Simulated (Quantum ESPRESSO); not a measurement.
## Electronic-structure run of Cd2S (part 3 of 3)

Cd2S (P3m1, 3 atoms in the cell); Kohn-Sham DFT of a periodic cell, r2SCAN, SG15 PBE 1.2, no spin polarisation (Quantum ESPRESSO 7.5); cutoff 952.4 eV, 6×6×4 k-mesh, fermi-dirac of 0.05 eV. The structure derives from a Materials Project entry.

Geometry of the input (Å; fractional positions):
```
3.9627  0.0000  0.0000
-1.9813  3.4318  0.0000
0.0000  0.0000  5.8092
Cd 0.3333  0.6667  0.9327
Cd 0.6667  0.3333  0.5787
S  0.3333  0.6667  0.3657
```

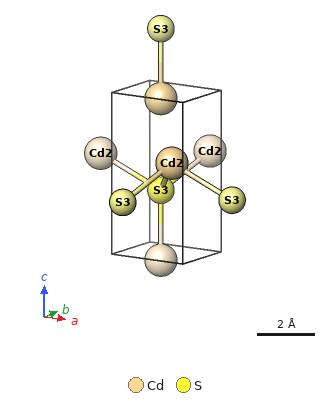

Fig. 1: The structure (ball-and-stick view of the cell of the calculation, seen slightly off an axis; neighbours outside the cell are drawn fainter; atoms are numbered from 1 in the order of the input). An atom can appear more than once, as a periodic image.

The program's output, continued
```
   -96.4430 -96.1286 -56.3827 -56.3822 -56.3746 -56.0792 -56.0785 -56.0782
    -3.9474   0.1889   0.2098   0.3401   0.4058   0.5374   0.6838   0.7182
     0.8681   0.9411   1.1430   4.6994   5.5047   6.7994   8.4707   9.9578
    12.3931  13.9235  15.1048  16.3686  17.2477  18.3627  19.6918  21.1103

          k = 0.3561 0.4112-0.3644 (  5284 PWs)   bands (ev):

   -96.4430 -96.1286 -56.3827 -56.3822 -56.3746 -56.0792 -56.0785 -56.0782
    -3.8978   0.0588   0.2542   0.3129   0.3960   0.5484   0.6454   0.7009
     0.8613   0.9345   1.1729   4.7524   5.3250   6.9528   8.4577  10.8186
    12.0640  13.3888  15.0881  16.3601  18.2266  18.5716  19.4291  20.1134

          k = 0.3561 0.4112-0.1822 (  5283 PWs)   bands (ev):

   -96.4430 -96.1286 -56.3827 -56.3822 -56.3746 -56.0792 -56.0785 -56.0782
    -3.9473   0.1922   0.2123   0.3430   0.3949   0.5516   0.6690   0.6949
     0.8571   0.9581   1.1697   4.6958   5.4749   6.8172   8.4247  10.1548
    12.2248  13.9935  14.7354  16.7660  17.2729  18.3664  19.6183  21.1254

          k = 0.3561 0.6168 0.0000 (  5268 PWs)   bands (ev):

   -96.4430 -96.1286 -56.3826 -56.3825 -56.3746 -56.0792 -56.0784 -56.0784
    -3.9498   0.1230   0.3613   0.4259   0.4573   0.4654   0.6900   0.7651
     0.8895   0.9250   1.2267   4.6905   5.9021   6.0628   8.6464   9.8369
    11.7038  13.4083  14.0858  16.7597  18.2487  18.3895  20.5486  22.2596

          k = 0.3561 0.6168 0.1822 (  5307 PWs)   bands (ev):

   -96.4430 -96.1286 -56.3826 -56.3825 -56.3746 -56.0792 -56.0784 -56.0784
    -3.9032   0.1693   0.2500   0.3423   0.4602   0.4739   0.7159   0.7305
     0.8788   0.8877   1.2550   4.8402   5.7211   6.0825   9.1871   9.7348
    10.8884  14.2894  15.2140  16.4930  17.1263  18.3997  20.3070  21.3774

          k = 0.3561 0.6168-0.3644 (  5274 PWs)   bands (ev):

   -96.4430 -96.1286 -56.3826 -56.3825 -56.3746 -56.0792 -56.0784 -56.0784
    -3.8545   0.0952   0.2292   0.3246   0.4627   0.4815   0.6684   0.7261
     0.8480   0.8856   1.2769   5.0114   5.4964   6.2854   8.6558  10.2964
    11.1366  14.5847  14.9811  16.2251  18.3870  18.7708  19.2914  20.3107

          k = 0.3561 0.6168-0.1822 (  5307 PWs)   bands (ev):

   -96.4430 -96.1286 -56.3826 -56.3825 -56.3746 -56.0792 -56.0784 -56.0784
    -3.9032   0.1693   0.2500   0.3423   0.4602   0.4739   0.7159   0.7305
     0.8788   0.8877   1.2550   4.8402   5.7211   6.0825   9.1871   9.7348
    10.8884  14.2894  15.2140  16.4930  17.1263  18.3997  20.3070  21.3772

          k = 0.3561-0.4112 0.0000 (  5283 PWs)   bands (ev):

   -96.4430 -96.1286 -56.3827 -56.3822 -56.3746 -56.0792 -56.0785 -56.0782
    -3.9947   0.1658   0.2942   0.3743   0.4733   0.5390   0.6481   0.7273
     0.8563   0.9781   1.1367   4.5986   5.9243   6.6495   7.6927  10.3870
    12.5381  13.4804  15.0268  15.9093  17.8252  18.5119  20.2680  21.6772

          k = 0.3561-0.4112 0.1822 (  5283 PWs)   bands (ev):

   -96.4430 -96.1286 -56.3827 -56.3822 -56.3746 -56.0792 -56.0785 -56.0782
    -3.9473   0.1922   0.2123   0.3430   0.3949   0.5516   0.6690   0.6949
     0.8571   0.9581   1.1697   4.6958   5.4749   6.8172   8.4247  10.1548
    12.2248  13.9935  14.7354  16.7660  17.2729  18.3664  19.6183  21.1254

          k = 0.3561-0.4112-0.3644 (  5284 PWs)   bands (ev):

   -96.4430 -96.1286 -56.3827 -56.3822 -56.3746 -56.0792 -56.0785 -56.0782
    -3.8978   0.0588   0.2542   0.3129   0.3960   0.5484   0.6454   0.7009
     0.8613   0.9345   1.1729   4.7524   5.3250   6.9528   8.4577  10.8186
    12.0640  13.3888  15.0881  16.3601  18.2266  18.5716  19.4291  20.1134

          k = 0.3561-0.4112-0.1822 (  5283 PWs)   bands (ev):

   -96.4430 -96.1286 -56.3827 -56.3822 -56.3746 -56.0792 -56.0785 -56.0782
    -3.9474   0.1889   0.2098   0.3401   0.4058   0.5374   0.6838   0.7182
     0.8681   0.9411   1.1430   4.6994   5.5047   6.7994   8.4707   9.9578
    12.3931  13.9235  15.1048  16.3686  17.2477  18.3627  19.6918  21.1103

          k = 0.3561-0.2056 0.0000 (  5277 PWs)   bands (ev):

   -96.4431 -96.1286 -56.3825 -56.3821 -56.3746 -56.0792 -56.0784 -56.0780
    -4.0860   0.2304   0.2330   0.3402   0.4870   0.5226   0.6599   0.6891
     0.7852   0.9796   1.0186   4.7371   5.8479   6.7345   7.4850  11.3433
    12.9594  14.2866  15.4348  16.8419  17.5600  17.9446  18.8221  20.7872

          k = 0.3561-0.2056 0.1822 (  5265 PWs)   bands (ev):

   -96.4431 -96.1286 -56.3825 -56.3821 -56.3746 -56.0792 -56.0784 -56.0780
    -4.0368   0.1569   0.2489   0.3032   0.4047   0.5174   0.6338   0.6738
     0.8358   1.0096   1.0426   4.3997   5.5825   7.5738   7.9332  11.0155
    13.0697  14.2404  14.6406  16.4462  17.9136  18.4501  18.7228  20.8017

          k = 0.3561-0.2056-0.3644 (  5258 PWs)   bands (ev):

   -96.4431 -96.1286 -56.3825 -56.3821 -56.3746 -56.0792 -56.0784 -56.0780
    -3.9854   0.0214   0.2798   0.2866   0.3869   0.4794   0.6632   0.6931
     0.8614   0.9858   1.0327   4.1351   5.6638   7.6619   8.6852  11.1661
    12.3388  14.1787  14.6562  16.5655  16.9268  18.7314  19.4793  20.4981

          k = 0.3561-0.2056-0.1822 (  5265 PWs)   bands (ev):

   -96.4431 -96.1286 -56.3825 -56.3821 -56.3746 -56.0792 -56.0784 -56.0780
    -4.0370   0.1440   0.2561   0.2968   0.4217   0.4926   0.6980   0.7059
     0.8613   0.9410   0.9944   4.4058   5.6497   7.5691   7.9331  10.5577
    13.5394  14.7233  14.7942  16.0665  17.3840  18.4909  18.5325  21.0439

          k = 0.3561 0.0000 0.0000 (  5282 PWs)   bands (ev):

   -96.4431 -96.1286 -56.3824 -56.3821 -56.3746 -56.0792 -56.0783 -56.0780
    -4.1322   0.2107   0.2469   0.3649   0.4621   0.4995   0.6442   0.7264
     0.7679   0.8920   1.0187   4.8229   5.8506   6.6969   7.3438  12.3820
    13.4157  14.1147  15.2341  16.3686  17.0892  18.2552  20.0457  20.4857

          k = 0.3561 0.0000 0.1822 (  5278 PWs)   bands (ev):

   -96.4431 -96.1286 -56.3824 -56.3821 -56.3746 -56.0792 -56.0783 -56.0780
    -4.0822   0.1588   0.2345   0.3363   0.3488   0.4935   0.6481   0.7511
     0.8097   0.9268   1.0120   4.2021   6.0296   7.3972   7.8353  11.7258
    13.2662  13.8684  15.4610  16.2468  17.1272  18.7433  19.7623  19.9990

          k = 0.3561 0.0000-0.3644 (  5260 PWs)   bands (ev):

   -96.4431 -96.1286 -56.3824 -56.3821 -56.3746 -56.0792 -56.0783 -56.0780
    -4.0296   0.0263   0.2645   0.2960   0.3346   0.4654   0.6574   0.7594
     0.8216   0.9544   1.0240   3.8528   6.1338   7.5084   8.8534  11.8365
    12.4970  13.0893  15.2351  16.3268  18.1740  19.0548  19.3865  20.3332

          k = 0.3561 0.0000-0.1822 (  5278 PWs)   bands (ev):

   -96.4431 -96.1286 -56.3824 -56.3821 -56.3746 -56.0792 -56.0783 -56.0780
    -4.0822   0.1588   0.2345   0.3363   0.3488   0.4935   0.6481   0.7511
     0.8097   0.9268   1.0120   4.2021   6.0296   7.3972   7.8353  11.7258
    13.2662  13.8684  15.4610  16.2468  17.1272  18.7433  19.7623  19.9990

          k =-0.5342-0.3084 0.0000 (  5300 PWs)   bands (ev):

   -96.4430 -96.1286 -56.3828 -56.3821 -56.3746 -56.0792 -56.0786 -56.0781
    -3.9935   0.2190   0.2609   0.3135   0.4923   0.5861   0.5987   0.7042
     0.8597   1.0251   1.1568   4.3758   5.8613   7.2763   7.7403   9.6275
    12.3920  14.0552  15.1622  16.8384  17.3013  17.9755  19.7669  20.8347

          k =-0.5342-0.3084 0.1822 (  5278 PWs)   bands (ev):

   -96.4430 -96.1286 -56.3828 -56.3821 -56.3746 -56.0792 -56.0786 -56.0781
    -3.9462   0.1674   0.2491   0.3126   0.3823   0.5959   0.6481   0.6804
     0.8646   1.0061   1.1502   4.5611   5.3887   7.3780   8.4165   9.3746
    13.1535  14.2846  14.3362  15.9100  17.6234  18.6339  19.2241  20.7043

          k =-0.5342-0.3084-0.3644 (  5268 PWs)   bands (ev):

   -96.4430 -96.1286 -56.3828 -56.3821 -56.3746 -56.0792 -56.0786 -56.0781
    -3.8968   0.0358   0.2854   0.2895   0.3937   0.5887   0.6449   0.6531
     0.8712   0.9889   1.1451   4.7774   5.1140   7.4851   8.0286  10.6355
    12.6654  13.7977  15.0896  15.6942  16.7460  18.0979  20.1544  21.4356

          k =-0.5342-0.1028 0.0000 (  5283 PWs)   bands (ev):

   -96.4430 -96.1286 -56.3827 -56.3822 -56.3746 -56.0792 -56.0785 -56.0782
    -3.9947   0.1658   0.2942   0.3743   0.4733   0.5390   0.6481   0.7273
     0.8563   0.9781   1.1367   4.5986   5.9243   6.6495   7.6927  10.3870
    12.5381  13.4804  15.0268  15.9093  17.8252  18.5119  20.2680  21.6772

          k =-0.5342-0.1028 0.1822 (  5283 PWs)   bands (ev):

   -96.4430 -96.1286 -56.3827 -56.3822 -56.3746 -56.0792 -56.0785 -56.0782
    -3.9473   0.1922   0.2123   0.3430   0.3949   0.5516   0.6690   0.6949
     0.8571   0.9581   1.1697   4.6958   5.4749   6.8172   8.4247  10.1548
    12.2248  13.9935  14.7354  16.7660  17.2729  18.3664  19.6183  21.1254

          k =-0.5342-0.1028-0.3644 (  5284 PWs)   bands (ev):

   -96.4430 -96.1286 -56.3827 -56.3822 -56.3746 -56.0792 -56.0785 -56.0782
    -3.8978   0.0588   0.2542   0.3129   0.3960   0.5484   0.6454   0.7009
     0.8613   0.9345   1.1729   4.7524   5.3250   6.9528   8.4577  10.8186
    12.0640  13.3888  15.0881  16.3601  18.2266  18.5716  19.4291  20.1133

          k =-0.5342-0.1028-0.1822 (  5283 PWs)   bands (ev):

   -96.4430 -96.1286 -56.3827 -56.3822 -56.3746 -56.0792 -56.0785 -56.0782
    -3.9474   0.1889   0.2098   0.3401   0.4058   0.5374   0.6838   0.7182
     0.8681   0.9411   1.1430   4.6994   5.5047   6.7994   8.4707   9.9578
    12.3931  13.9235  15.1048  16.3686  17.2477  18.3627  19.6918  21.1103

          k =-0.5342 0.1028 0.0000 (  5283 PWs)   bands (ev):

   -96.4430 -96.1286 -56.3827 -56.3822 -56.3746 -56.0792 -56.0785 -56.0782
    -3.9947   0.1658   0.2942   0.3743   0.4733   0.5390   0.6481   0.7273
     0.8563   0.9781   1.1367   4.5986   5.9243   6.6495   7.6927  10.3870
    12.5381  13.4804  15.0268  15.9093  17.8252  18.5119  20.2680  21.6772

          k =-0.5342 0.1028 0.1822 (  5283 PWs)   bands (ev):

   -96.4430 -96.1286 -56.3827 -56.3822 -56.3746 -56.0792 -56.0785 -56.0782
    -3.9474   0.1889   0.2098   0.3401   0.4058   0.5374   0.6838   0.7182
     0.8681   0.9411   1.1430   4.6994   5.5047   6.7994   8.4707   9.9578
    12.3931  13.9235  15.1048  16.3686  17.2477  18.3627  19.6918  21.1104

          k =-0.5342 0.1028-0.3644 (  5284 PWs)   bands (ev):

   -96.4430 -96.1286 -56.3827 -56.3822 -56.3746 -56.0792 -56.0785 -56.0782
    -3.8978   0.0588   0.2542   0.3129   0.3960   0.5484   0.6454   0.7009
     0.8613   0.9345   1.1729   4.7524   5.3250   6.9528   8.4577  10.8186
    12.0640  13.3888  15.0881  16.3601  18.2266  18.5716  19.4291  20.1133

          k =-0.5342 0.1028-0.1822 (  5283 PWs)   bands (ev):

   -96.4430 -96.1286 -56.3827 -56.3822 -56.3746 -56.0792 -56.0785 -56.0782
    -3.9473   0.1922   0.2123   0.3430   0.3949   0.5516   0.6690   0.6949
     0.8571   0.9581   1.1697   4.6958   5.4749   6.8172   8.4247  10.1548
    12.2248  13.9935  14.7354  16.7660  17.2729  18.3664  19.6183  21.1254

          k =-0.5342-0.9252 0.0000 (  5300 PWs)   bands (ev):

   -96.4430 -96.1286 -56.3828 -56.3821 -56.3746 -56.0792 -56.0786 -56.0781
    -3.9935   0.2190   0.2609   0.3135   0.4923   0.5861   0.5987   0.7042
     0.8597   1.0251   1.1568   4.3758   5.8613   7.2763   7.7403   9.6275
    12.3920  14.0552  15.1622  16.8384  17.3013  17.9755  19.7669  20.8347

          k =-0.5342-0.9252 0.1822 (  5278 PWs)   bands (ev):

   -96.4430 -96.1286 -56.3828 -56.3821 -56.3746 -56.0792 -56.0786 -56.0781
    -3.9462   0.1674   0.2491   0.3126   0.3823   0.5959   0.6481   0.6804
     0.8646   1.0061   1.1502   4.5611   5.3887   7.3780   8.4165   9.3746
    13.1535  14.2846  14.3362  15.9100  17.6234  18.6339  19.2241  20.7043

          k =-0.5342-0.9252-0.3644 (  5268 PWs)   bands (ev):

   -96.4430 -96.1286 -56.3828 -56.3821 -56.3746 -56.0792 -56.0786 -56.0781
    -3.8968   0.0358   0.2854   0.2895   0.3937   0.5887   0.6449   0.6531
     0.8712   0.9889   1.1451   4.7774   5.1140   7.4851   8.0286  10.6355
    12.6654  13.7977  15.0896  15.6942  16.7460  18.0979  20.1544  21.4356

     the Fermi energy is     9.2691 ev

!    total energy              =    -642.23108357 Ry
     estimated scf accuracy    <          4.3E-09 Ry
     smearing contrib. (-TS)   =      -0.00019786 Ry
     internal energy E=F+TS    =    -642.23088572 Ry

     The total energy is F=E-TS. E is the sum of the following terms:
     one-electron contribution =    -406.15693651 Ry
     hartree contribution      =     207.31411300 Ry
     xc contribution           =     -59.96490773 Ry
     ewald contribution        =    -383.42315447 Ry

     convergence has been achieved in  10 iterations

     Forces acting on atoms (cartesian axes, Ry/au):

     atom    1 type  1   force =    -0.00000019   -0.00000068    0.00037681
     atom    2 type  1   force =     0.00000012    0.00000058    0.00021461
     atom    3 type  2   force =     0.00000007    0.00000010   -0.00059142

     Total force =     0.000733     Total SCF correction =     0.000085
     SCF correction compared to forces is large: reduce conv_thr to get better values

     Computing stress (Cartesian axis) and pressure

          total   stress  (Ry/bohr**3)                   (kbar)     P=      -17.99
  -0.00011667   0.00000000  -0.00000000          -17.16        0.00       -0.00
   0.00000000  -0.00011667  -0.00000000            0.00      -17.16       -0.00
  -0.00000000  -0.00000000  -0.00013346           -0.00       -0.00      -19.63

=------------------------------------------------------------------------------=
   JOB DONE.
=------------------------------------------------------------------------------=
```

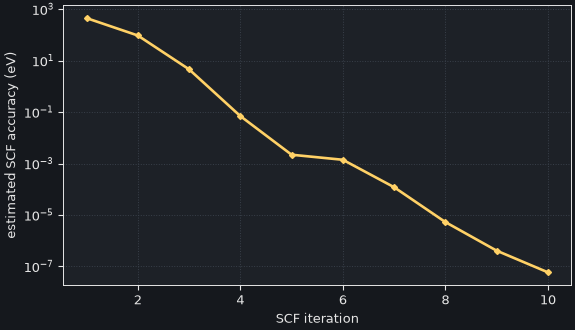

Fig. 2: Convergence of the self-consistent field: estimated SCF accuracy against the iteration. The field takes 10 iterations in all.

Results in brief

| quantity | value |
| --- | --- |
| outcome | converged |
| space group (tolerance 0.01 Å) | P3m1 (156) |
| electrons treated | 46 |
| free energy | −8737.9990 eV |
| Fermi energy | 9.269 eV |
| gap on the k-point mesh | 0.19 eV |
| pressure | −1.80 GPa |
| largest force (length of the vector) | 0.015 eV/Å |
| hardware | 2 threads of Intel Xeon (Sapphire Rapids), 16 GiB of memory available, shared host |
| wall time | 5.3 min (CPU time 11 min) |
| peak memory | 0.42 GiB |

Notes

Further notes kept with the run: potentials made for another functional. Notes on the run: SCF correction compared to forces is large. Points of doubt noted for this run: potentials made for another functional.
